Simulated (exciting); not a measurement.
## Energy of Y along an even scaling of the cell

System: Y (Fm-3m, 1 atom in the cell).
Method: Kohn-Sham DFT of a periodic cell, WC, spin-orbit coupling, all-electron LAPW+lo, shipped species files, no spin polarisation (exciting sodium).

The 6 runs differ only in the geometry, by an even scaling of the cell at fixed fractional positions. The structure derives from a Materials Project entry.

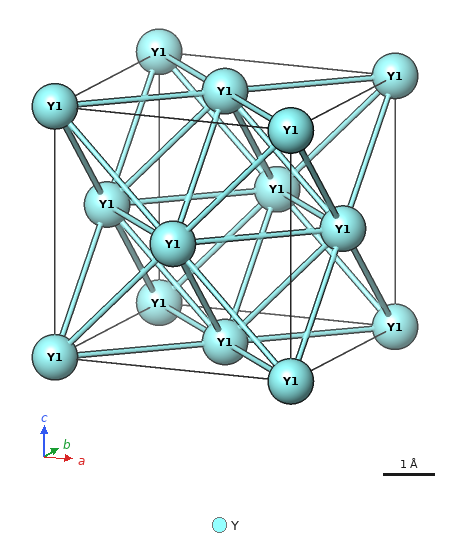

Figure 1. The structure of run 4 (ball-and-stick view of the cell 4 times as large as that of the calculation, set on its symmetry axes, seen slightly off an axis; atoms are numbered from 1 in the order of the input).

### Input of run 4
```
<input>
  <title>Y</title>
  <structure speciespath="./" tshift="false">
    <crystal scale="1.88972612463">
      <basevect>0.000000000000 2.551991061200 2.551991061200</basevect>
      <basevect>2.551991061200 0.000000000000 2.551991061200</basevect>
      <basevect>2.551991061200 2.551991061200 0.000000000000</basevect>
    </crystal>
    <species speciesfile="Y.xml" rmt="2.3">
      <atom coord="0.000000000000 0.000000000000 0.000000000000"/>
    </species>
  </structure>
  <groundstate do="fromscratch" ngridk="4 4 4" rgkmax="9" gmaxvr="14" lmaxapw="10" lmaxmat="10" lmaxvr="8" stype="Gaussian" swidth="0.00099958" nempty="20" ValenceRelativity="iora*" epsengy="1e-05" epspot="1e-05" maxscl="60" outputlevel="normal">
    <libxc exchange="XC_GGA_X_WC" correlation="XC_GGA_C_PBE"/>
    <spin spinorb="true"/>
  </groundstate>
</input>
```

Command:
```bash
OMP_NUM_THREADS=1 exciting_smp
```

Lattice vectors (Å) and fractional positions of run 4:
```
   0.000000    2.551991    2.551991
   2.551991    0.000000    2.551991
   2.551991    2.551991    0.000000
Y   0.000000  0.000000  0.000000
```

Run 5 has the same physical settings and fractional positions; its lattice vectors (Å) are:
```
   0.000000    2.568892    2.568892
   2.568892    0.000000    2.568892
   2.568892    2.568892    0.000000
```

### Results, with one run withheld

| run | volume per atom (Å³) | free energy per atom, from the lowest run given (meV) |
| --- | --- | --- |
| 1 | 31.246 | 0.00 |
| 2 | 31.911 | 3.23 |
| 3 | 32.576 | 9.54 |
| 4 | 33.240 | 19.17 |
| 5 | 33.905 | ? |
| 6 | 34.570 | 44.16 |

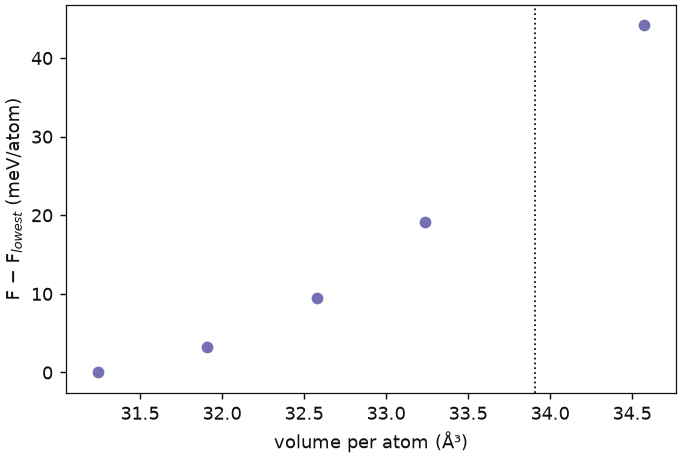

Figure 2. Free energy per atom of the runs given; the dotted line marks run 5.

Fit the runs given and predict run 5.

A cubic polynomial in V^(−2/3) (the Birch–Murnaghan form), fitted to the 5 runs given, misses them by at most 0.16 meV per atom. With x = V^(−2/3) − 0.09784 Å⁻², it reads F = 10.943 − 6411.3 x + 8.5523e+05 x² + 2.2016e+07 x³ (meV per atom). At run 5 it gives 30.74 meV per atom, and the run itself gives 30.45. The fit has no minimum inside this range.

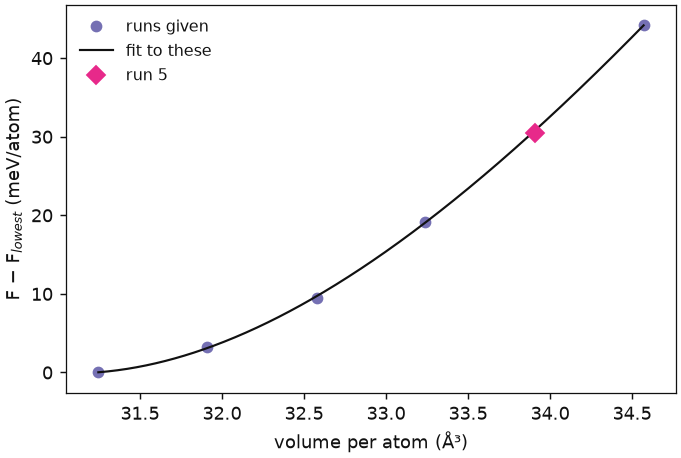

Figure 3. The fit and the withheld run.

### Some lines of the output (run 5)
```
[...]
 DOS at Fermi energy (states/Ha/cell)       :       199.95261005
 Absolute change in total energy   (target) :  0.914992E-04  ( 0.100000E-04)
 Total energy                               :     -3385.14329191
 Fermi energy                               :         0.25177181
 DOS at Fermi energy (states/Ha/cell)       :       199.95170592
 Absolute change in total energy   (target) :  0.195698E-04  ( 0.100000E-04)
 Total energy                               :     -3385.14329371
 DOS at Fermi energy (states/Ha/cell)       :       199.95184862
 Absolute change in total energy   (target) :  0.179406E-05  ( 0.100000E-04)
 Total energy                               :     -3385.14329332
 DOS at Fermi energy (states/Ha/cell)       :       199.95201394
 Absolute change in total energy   (target) :  0.390375E-06  ( 0.100000E-04)
 Total energy                               :     -3385.14329335
 DOS at Fermi energy (states/Ha/cell)       :       199.95199130
```

Notes: The k-point mesh may be coarse for a cell of this size, so the results may not be converged.

Run times: 6 timed runs behind this (WC equation of state with spin-orbit coupling) took 28 to 31 s of wall time each (median 30 s), on one thread of Arm Neoverse V1. The hosts were shared with other jobs, which can slow a run.
